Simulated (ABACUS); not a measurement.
Geometry relaxation of PbTe (part 2 of 2)

Continued. System: PbTe (Fm-3m, 2 atoms in the cell). Method: Kohn-Sham DFT of a periodic cell, rPW86PBE, GBRV ultrasoft 1.5 PBE, no spin polarisation (ABACUS 3.10.1); cutoff 544.23 eV, 6×6×6 k-mesh, fermi-dirac of 0.05 eV. The structure derives from an entry of the Crystallography Open Database.

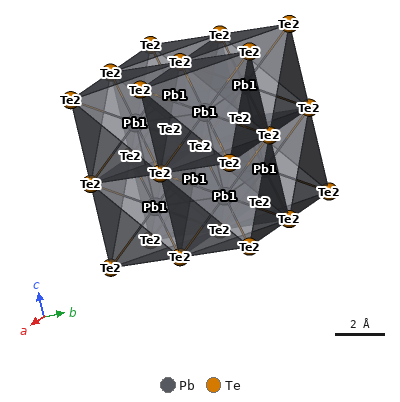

Figure 1. The geometry at step 1 of the log (polyhedral view of the cell of the calculation, seen slightly off an axis; polyhedra are completed across the faces of the cell; atoms are numbered from 1 in the order of the input).

### The program's output, continued
```
----------------------------------------------------------
 E_KohnSham     -191.1942411288      -2601.3311041374
 E_KS(sigma->0) -191.1942400570      -2601.3310895552
 E_Harris       -191.1940305391      -2601.3282389181
 E_band         -4.7073883907        -64.0473048123
 E_one_elec     -45.9842677025       -625.6480591119
 E_Hartree      35.2265533058        479.2818458600
 E_xc           -78.3383145014       -1065.8474489350
 E_Ewald        -102.0982100871      -1389.1174127861
 E_entropy(-TS) -0.0000021435        -0.0000291644
 E_descf        0.0000000000         0.0000000000
 E_exx          0.0000000000         0.0000000000
 E_Fermi        0.5858005710         7.9702256575
----------------------------------------------------------

 charge density convergence is achieved
 final etot is -2601.3311041 eV
 EFERMI = 7.9702256575 eV

 STATE ENERGY(eV) AND OCCUPATIONS    NSPIN == 1
[... levels at 4 further k points ...]

------------------------------------------------------------------------------------------
 TOTAL-FORCE (eV/Angstrom)
------------------------------------------------------------------------------------------
                       Pb1         0.0000000000         0.0000000000         0.0000000000
                       Te1         0.0000000000         0.0000000000         0.0000000000
------------------------------------------------------------------------------------------

----------------------------------------------------------------
 TOTAL-STRESS (KBAR)
----------------------------------------------------------------
        47.5370150707        -0.0000000000         0.0000000000
        -0.0000000000        47.5370150707         0.0000000000
        -0.0000000000         0.0000000000        47.5370150707
----------------------------------------------------------------
 TOTAL-PRESSURE: 47.537015 KBAR

 Largest gradient in force is 0.000000 eV/A.
 Threshold is 0.005000 eV/A.

 Largest gradient in stress is 47.537015 kbar.
 Threshold is 1.000000 kbar.

 Relaxation is not converged yet!
CARTESIAN COORDINATES ( UNIT =       8.634770972500 Bohr ).
    atom                   x                   y                   z     mag                  vx                  vy                  vz
tauc_Pb1            0.0000000000        0.0000000000        0.0000000000  0.0000        0.0000000000        0.0000000000        0.0000000000
tauc_Te1            0.7424891667        0.7424891667        0.7424891667  0.0000        0.0000000000        0.0000000000        0.0000000000

                          Volume (Bohr^3) = 527.051227
                             Volume (A^3) = 78.100841

 Lattice vectors: (Cartesian coordinate: in unit of a_0)
            -0.000000           +0.742489           +0.742489
            +0.742489           -0.000000           +0.742489
            +0.742489           +0.742489           -0.000000
 Reciprocal vectors: (Cartesian coordinate: in unit of 2 pi/a_0)
            -0.673410           +0.673410           +0.673410
            +0.673410           -0.673410           +0.673410
            +0.673410           +0.673410           -0.673410

 -------------------------------------------
 STEP OF RELAXATION : 2
 -------------------------------------------

[... set-up of the moved cell ...]

 PW ALGORITHM --------------- ION=   2  ELEC=   1--------------------------------
 Notice: Threshold on eigenvalues was too large.
 hsover_error=0.200000 > DRHO=0.002083
 Origin diag ethr = 0.010000
 New diag ethr = 0.000010

 Density error is 0.002201962972
                          Error Threshold = 0.000010415247
----------------------------------------------------------
     Energy           Rydberg                 eV
----------------------------------------------------------
 E_KohnSham     -191.2001157121      -2601.4110319436
 E_Harris       -191.5248544039      -2605.8293285136
 E_Fermi        0.4459594811         6.0675900201
----------------------------------------------------------

[... 9 further cycles ...]
 PW ALGORITHM --------------- ION=   2  ELEC=  11--------------------------------

 Density error is 0.000000000907
                          Error Threshold = 0.000000000070
----------------------------------------------------------
     Energy           Rydberg                 eV
----------------------------------------------------------
 E_KohnSham     -191.2007249606      -2601.4193211950
 E_KS(sigma->0) -191.2007247577      -2601.4193184343
 E_Harris       -191.2007298108      -2601.4193871853
 E_band         -7.1345952488        -97.0711483070
 E_one_elec     -53.3940886283       -726.4638448618
 E_Hartree      37.6346257441        512.0453522179
 E_xc           -78.2084131071       -1064.0800497944
 E_Ewald        -97.2328485635       -1322.9207732352
 E_entropy(-TS) -0.0000004058        -0.0000055215
 E_descf        0.0000000000         0.0000000000
 E_exx          0.0000000000         0.0000000000
 E_Fermi        0.4447903757         6.0516835244
----------------------------------------------------------

 charge density convergence is achieved
 final etot is -2601.41932119504 eV
 EFERMI = 6.05168352443 eV

 STATE ENERGY(eV) AND OCCUPATIONS    NSPIN == 1
[... levels at 4 further k points ...]

------------------------------------------------------------------------------------------
 TOTAL-FORCE (eV/Angstrom)
------------------------------------------------------------------------------------------
                       Pb1         0.0000000000         0.0000000000         0.0000000000
                       Te1         0.0000000000         0.0000000000         0.0000000000
------------------------------------------------------------------------------------------

----------------------------------------------------------------
 TOTAL-STRESS (KBAR)
----------------------------------------------------------------
       -13.0892292041        -0.0000000000         0.0000000000
         0.0000000000       -13.0892292041         0.0000000000
        -0.0000000000         0.0000000000       -13.0892292041
----------------------------------------------------------------
 TOTAL-PRESSURE: -13.089229 KBAR

 Largest gradient in force is 0.000000 eV/A.
 Threshold is 0.005000 eV/A.

 Largest gradient in stress is 13.089229 kbar.
 Threshold is 1.000000 kbar.

 Relaxation is not converged yet!
CARTESIAN COORDINATES ( UNIT =       8.634770972500 Bohr ).
    atom                   x                   y                   z     mag                  vx                  vy                  vz
tauc_Pb1            0.0000000000        0.0000000000        0.0000000000  0.0000        0.0000000000        0.0000000000        0.0000000000
tauc_Te1            0.7323934924        0.7323934924        0.7323934924  0.0000        0.0000000000        0.0000000000        0.0000000000

                          Volume (Bohr^3) = 505.843175
                             Volume (A^3) = 74.958135

 Lattice vectors: (Cartesian coordinate: in unit of a_0)
            -0.000000           +0.732393           +0.732393
            +0.732393           -0.000000           +0.732393
            +0.732393           +0.732393           -0.000000
 Reciprocal vectors: (Cartesian coordinate: in unit of 2 pi/a_0)
            -0.682693           +0.682693           +0.682693
            +0.682693           -0.682693           +0.682693
            +0.682693           +0.682693           -0.682693

 -------------------------------------------
 STEP OF RELAXATION : 3
 -------------------------------------------

[... set-up of the moved cell ...]

 PW ALGORITHM --------------- ION=   3  ELEC=   1--------------------------------
 Notice: Threshold on eigenvalues was too large.
 hsover_error=0.200000 > DRHO=0.003469
 Origin diag ethr = 0.010000
 New diag ethr = 0.000017

 Density error is 0.003709572971
                          Error Threshold = 0.000017343912
----------------------------------------------------------
     Energy           Rydberg                 eV
----------------------------------------------------------
 E_KohnSham     -191.2006666438      -2601.4185277537
 E_Harris       -190.7736523778      -2595.6087006097
 E_Fermi        0.4800795892         6.5318179064
----------------------------------------------------------

[... 5 further cycles ...]
 PW ALGORITHM --------------- ION=   3  ELEC=   7--------------------------------

 Density error is 0.000000001342
                          Error Threshold = 0.000000000648
----------------------------------------------------------
     Energy           Rydberg                 eV
----------------------------------------------------------
 E_KohnSham     -191.2016878944      -2601.4324225818
 E_KS(sigma->0) -191.2016876285      -2601.4324189635
 E_Harris       -191.2017429024      -2601.4331710033
 E_band         -6.4819535041        -88.1915018273
 E_one_elec     -51.3435821668       -698.5652732000
 E_Hartree      36.9575188173        502.8328398578
 E_xc           -78.2424697644       -1064.5434143889
 E_Ewald        -98.5731542486       -1341.1565676140
 E_entropy(-TS) -0.0000005319        -0.0000072368
 E_descf        0.0000000000         0.0000000000
 E_exx          0.0000000000         0.0000000000
 E_Fermi        0.4816875587         6.5536954545
----------------------------------------------------------

 charge density convergence is achieved
 final etot is -2601.43242258184 eV
 EFERMI = 6.55369545452 eV

 STATE ENERGY(eV) AND OCCUPATIONS    NSPIN == 1
 1/4 kpoint (Cartesian) = 0.00000 0.00000 0.00000 (1917 pws)
       1     -10.470572       0.009259
       2     -10.470572       0.009259
       3     -10.464414       0.009259
       4     -10.464414       0.009259
       5     -10.464414       0.009259
       6      -5.121047       0.009259
       7       0.176883       0.009259
       8       5.139372       0.009259
       9       5.139372       0.009259
      10       5.139372       0.009259
      11      10.006443       0.000000
      12      10.006443       0.000000
      13      10.006443       0.000000
      14      12.161510       0.000000

 2/4 kpoint (Cartesian) = 0.11378 0.11378 0.11378 (1940 pws)
       1     -10.472210       0.074074
       2     -10.472210       0.074074
       3     -10.463822       0.074074
       4     -10.461916       0.074074
       5     -10.461916       0.074074
       6      -4.920394       0.074074
       7      -0.329413       0.074074
       8       5.203400       0.074074
       9       5.203400       0.074074
      10       5.374757       0.074074
      11       8.964726       0.000000
      12       9.199634       0.000000
      13       9.199634       0.000000
      14      12.090923       0.000000

 3/4 kpoint (Cartesian) = 0.22756 0.22756 0.22756 (1940 pws)
       1     -10.476240       0.074074
       2     -10.476240       0.074074
       3     -10.462713       0.074074
       4     -10.456158       0.074074
       5     -10.456158       0.074074
       6      -4.384155       0.074074
       7      -1.381501       0.074074
       8       5.394609       0.074074
       9       5.394609       0.074074
      10       5.801352       0.074074
      11       7.636826       0.000000
      12       8.044170       0.000000
      13       8.044170       0.000000
      14      12.920765       0.000000

 4/4 kpoint (Cartesian) = 0.34135 0.34135 0.34135 (1946 pws)
       1     -10.478341       0.037037
       2     -10.478341       0.037037
       3     -10.462195       0.037037
       4     -10.453187       0.037037
       5     -10.453187       0.037037
       6      -3.951596       0.037037
       7      -2.039529       0.037037
       8       5.549361       0.037037
       9       5.549361       0.037037
      10       6.112735       0.037032
      11       6.981035       0.000007
      12       7.519922       0.000000
      13       7.519922       0.000000
      14      14.414967       0.000000

------------------------------------------------------------------------------------------
 TOTAL-FORCE (eV/Angstrom)
------------------------------------------------------------------------------------------
                       Pb1         0.0000000000         0.0000000000         0.0000000000
                       Te1         0.0000000000         0.0000000000         0.0000000000
------------------------------------------------------------------------------------------

----------------------------------------------------------------
 TOTAL-STRESS (KBAR)
----------------------------------------------------------------
         0.2253824134        -0.0000000000        -0.0000000000
         0.0000000000         0.2253824134         0.0000000000
         0.0000000000        -0.0000000000         0.2253824134
----------------------------------------------------------------
 TOTAL-PRESSURE: 0.225382 KBAR

 Largest gradient in force is 0.000000 eV/A.
 Threshold is 0.005000 eV/A.

 Largest gradient in stress is 0.225382 kbar.
 Threshold is 1.000000 kbar.

 Relaxation is converged!

 --------------------------------------------
 !FINAL_ETOT_IS -2601.4324225818404557 eV
 --------------------------------------------
```

### Trajectory as extended XYZ (Å, eV, eV/Å), 3 frames, from step=0 to step=2
```
2
Lattice="0.0000 3.2310 3.2310 3.2310 0.0000 3.2310 3.2310 3.2310 0.0000" Properties=species:S:1:pos:R:3:forces:R:3 step=0 energy=-2601.33110 pressure_GPa=4.75
Pb    0.0000    0.0000    0.0000    0.0000   0.0000   0.0000
Te    3.2310    3.2310    3.2310    0.0000   0.0000   0.0000
2
Lattice="-0.0000 3.3927 3.3927 3.3927 -0.0000 3.3927 3.3927 3.3927 -0.0000" Properties=species:S:1:pos:R:3:forces:R:3 step=1 energy=-2601.41932 pressure_GPa=-1.31
Pb    0.0000    0.0000    0.0000    0.0000   0.0000   0.0000
Te    3.3927    3.3927    3.3927    0.0000   0.0000   0.0000
2
Lattice="-0.0000 3.3465 3.3465 3.3465 -0.0000 3.3465 3.3465 3.3465 -0.0000" Properties=species:S:1:pos:R:3:forces:R:3 step=2 energy=-2601.43242 pressure_GPa=0.02
Pb    0.0000    0.0000    0.0000    0.0000   0.0000   0.0000
Te    3.3465    3.3465    3.3465    0.0000   0.0000   0.0000
```

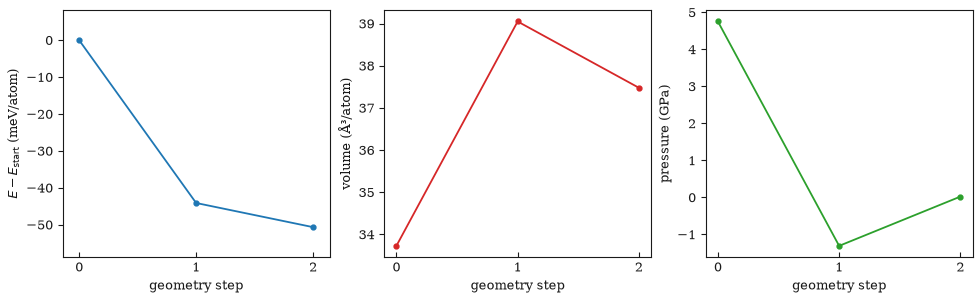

Figure 2. Progress of the relaxation, step by step (steps are counted from 0).

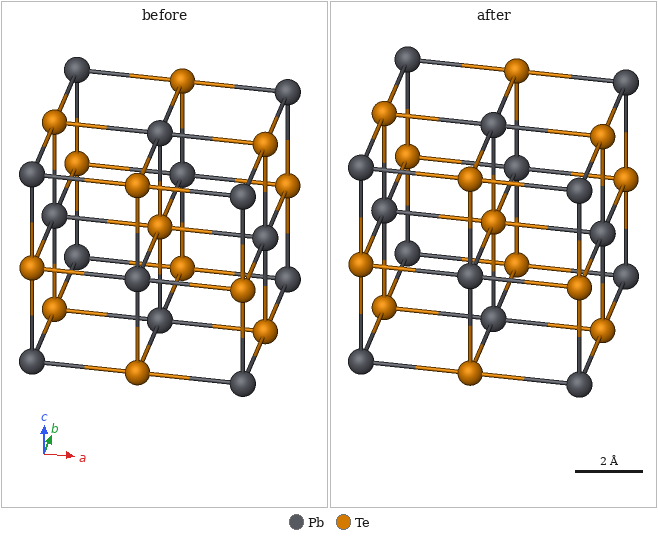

Figure 3. Before (left) and after (right) the relaxation, at one scale (ball-and-stick view of the cell 4 times as large as that of the calculation, set on its symmetry axes, seen at an oblique angle). After 2 geometry steps the energy has fallen by 50.7 meV per atom. All forces vanish by symmetry, so only the cell relaxes. The pressure goes from 4.75 to 0.02 GPa. The atoms keep their places relative to the cell (all moves are under 0.005 Å). The volume changes by +11.1 %, with a = b = c 6.462 → 6.693 Å (+3.6 %). Among the contacts that change: Pb1–Te2 3.231 → 3.347 Å. The space group stays Fm-3m (No. 225). (Atoms are counted from 1 in the order of the input.)

This output came from the following input.

### Input
```
INPUT_PARAMETERS
suffix              TePb
calculation         cell-relax
basis_type          pw
pseudo_dir          ./
symmetry            1
dft_functional      GGA_X_RPW86+GGA_C_PBE
ecutwfc             40
pseudo_rcut         10
nspin               1
nbands              14
ks_solver           dav
smearing_method     fd
smearing_sigma      0.00367493
scf_thr             1e-08
scf_nmax            100
mixing_type         broyden
mixing_beta         0.7
cal_force           1
cal_stress          1
ecutrho             320
relax_nmax          60
force_thr_ev        0.005
relax_method        cg
out_stru            1
stress_thr          1
kpar                4
```

### File STRU
```
ATOMIC_SPECIES
Pb 207.2000 pb_pbe_v1.uspp.F.UPF
Te 127.6000 te_pbe_v1.uspp.F.UPF

LATTICE_CONSTANT
8.6347709725

LATTICE_VECTORS
0.0000000000 0.7071067812 0.7071067812
0.7071067812 0.0000000000 0.7071067812
0.7071067812 0.7071067812 0.0000000000

ATOMIC_POSITIONS
Cartesian

Pb
0.0
1
0.0000000000 0.0000000000 0.0000000000 1 1 1

Te
0.0
1
0.7071067812 0.7071067812 0.7071067812 1 1 1
```

### File KPT
```
K_POINTS
0
Gamma
6 6 6 0 0 0
```

Command:
```bash
OMP_NUM_THREADS=1 mpirun -np 4 abacus > log
```

### Key numbers

```tsv
quantity	value
outcome	converged
space group (tolerance 0.01 Å)	Fm-3m (225)
electrons treated	20
free energy	−2601.4324 eV
Fermi energy	6.554 eV
gap on the k-point mesh	0.87 eV
pressure	0.02 GPa
final volume	74.96 Å³
largest force (length of the vector) at the end	under 0.001 eV/Å
final cell	a = 4.733 Å, b = 4.733 Å, c = 4.733 Å, α = 60.00°, β = 60.00°, γ = 60.00°
hardware	4 threads of Intel Xeon (Granite Rapids), 16 GiB of memory available, shared host
```

Spin–orbit coupling is left out, which matters for Pb.
